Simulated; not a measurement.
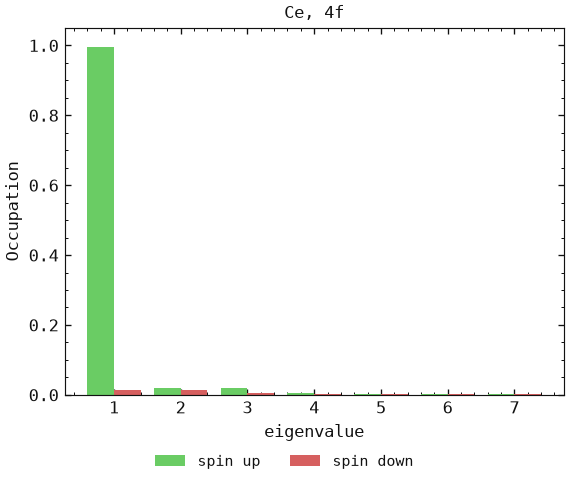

Eigenvalues of the local occupation matrix of the f shell (Löwdin-orthogonalised atomic projectors).

System: CeSi₃₁ (defect cell), 32 atoms in the cell, cell charge −1 e; a = 9.47 Å, b = 9.47 Å, c = 9.47 Å, α = 109.47°, β = 109.47°, γ = 109.47°.

Computed with an electronic-structure code: DFT PBE+U, scalar-relativistic, plane waves, PAW, Ueff = 5 eV on Ce f, spin-polarised, 2×2×2 k mesh, 420 eV cutoff.

**What configuration do these occupations show?**

Counting eigenvalues over 0.6 as filled, Ce has 1 filled f state (f¹), 1 up and 0 down; the eigenvalues sum to 1.1.

The run may have settled in a state above the lowest, so this need not be the ground state. The cell carries a charge of -1 e on a uniform background.

Timing: the PBE+U relaxation behind this (32 atoms in its input) took 52 s of wall time on 8 threads of Arm Neoverse V1, with a peak memory of 1.7 GiB. The host was shared, and the program was a development build.
